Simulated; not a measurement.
A periodic structure is given below.

```
CELL_PARAMETERS angstrom
-4.03677 -4.07415 -0.14869
0.16604 -4.09150 4.15600
-4.21585 0.32777 4.31773
ATOMIC_POSITIONS crystal
Al 0.00000 0.00000 0.00000
Al 0.98972 0.50873 0.50737
Al 0.99400 0.00790 0.49890
Al 0.48218 0.01802 0.50479
Al 0.99458 0.50652 0.99551
Al 0.48927 0.50257 0.00266
Al 0.49473 0.00010 0.00850
Al 0.49177 0.49960 0.50242
```

Q: Describe what this structure looks like.

A: The element is aluminium. There is no symmetry operation other than the lattice translations (P1). It is a distorted form of a face-centred cubic structure, space group Fm-3m (No. 225) within 0.60 Å: face-centred cubic (Cu type). The cell holds eight atoms.

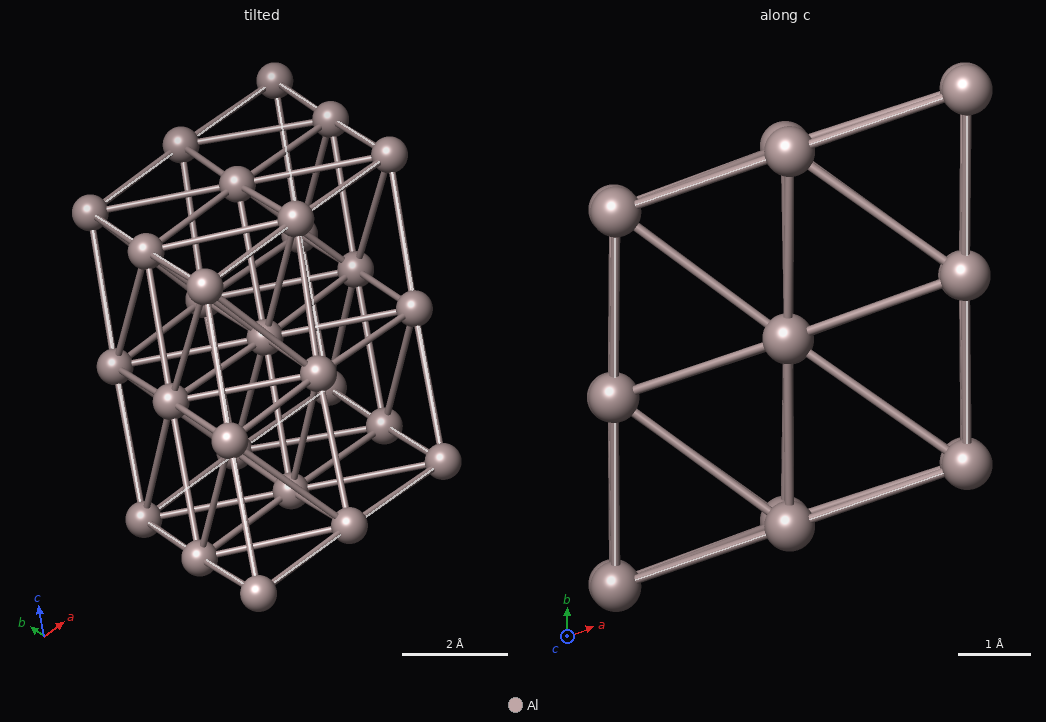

A ball-and-stick rendering, viewed slightly off an axis and along the c axis. The wireframe shows the unit cell. Colours: aluminium light grey.

The cell started as a structure as deposited in the Crystallography Open Database. The cell was then strained or its atoms displaced on purpose. The program was used for an electronic-structure calculation on it.

At this level of theory the run's own cell isn't at rest (stretched, at -9 GPa), so its distances can differ from those at equilibrium, the more so the softer the solid.

Run time: the PBEsol single point behind this (8 atoms in its input) took 74 s of wall time on 2 threads of Intel Xeon Platinum 8175M (Skylake/Cascade Lake), with a peak memory of 1.5 GiB. Launch command: `dft run input.yaml --threads 2 --pin off --max-ram 5120MiB --backend cpu --events-out ev --progress --plain --runs-dir out`. The host was shared, and the program was a development build.
